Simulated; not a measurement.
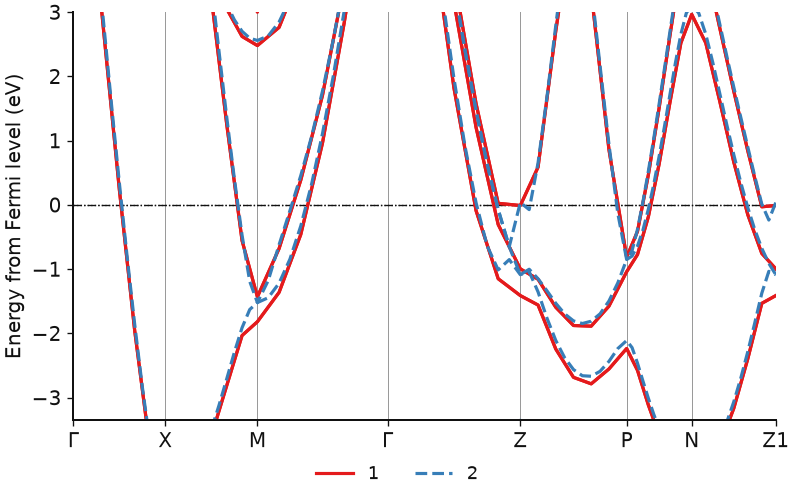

Band structures of Sn, space group I4/mmm (No. 139), 1 atom in the primitive cell (a = 4.058 Å, c = 3.322 Å (tetragonal axes)), by two methods on the same cell. Each is counted from its own Fermi level.

**Which curve is which? The methods: PBEsol, PBEsol+SOC.**

1 is PBEsol+SOC; 2 is PBEsol. PBEsol+SOC gives a metal and PBEsol gives a metal. Spin-orbit coupling splits levels that are degenerate without it.

Settings. PBEsol+SOC: all-electron LAPW, relativistic spinors, spin-orbit coupling, no magnetisation, 8×8×8 k mesh, Fermi-Dirac smearing of 0.05 eV. PBEsol: all-electron LAPW, inner shells corrected to Dirac's equation, no spin polarisation, no spin-orbit coupling, 10×10×10 k mesh, Fermi-Dirac smearing of 0.05 eV.

In reduced coordinates of the cell that was run, X is (0, 0, 0.5), M is (−0.5, 0.5, 0.5), Z is (0.417, 0.417, −0.417), P is (0.25, 0.25, 0.25), N is (0, 0.5, 0) and Z1 is (−0.417, 0.583, 0.417). This isn't the form of Sn at room conditions, which is tetragonal (white tin).

Wall time of the runs: PBEsol band structure, 12 s on one thread of AMD EPYC 7R43 (Zen 3); PBEsol band structure with spin-orbit coupling, 34 s on one thread of Intel Xeon Platinum 8488C (Sapphire Rapids). Each time covers all that its run computed. The hosts were shared with other jobs. The program was a development build.
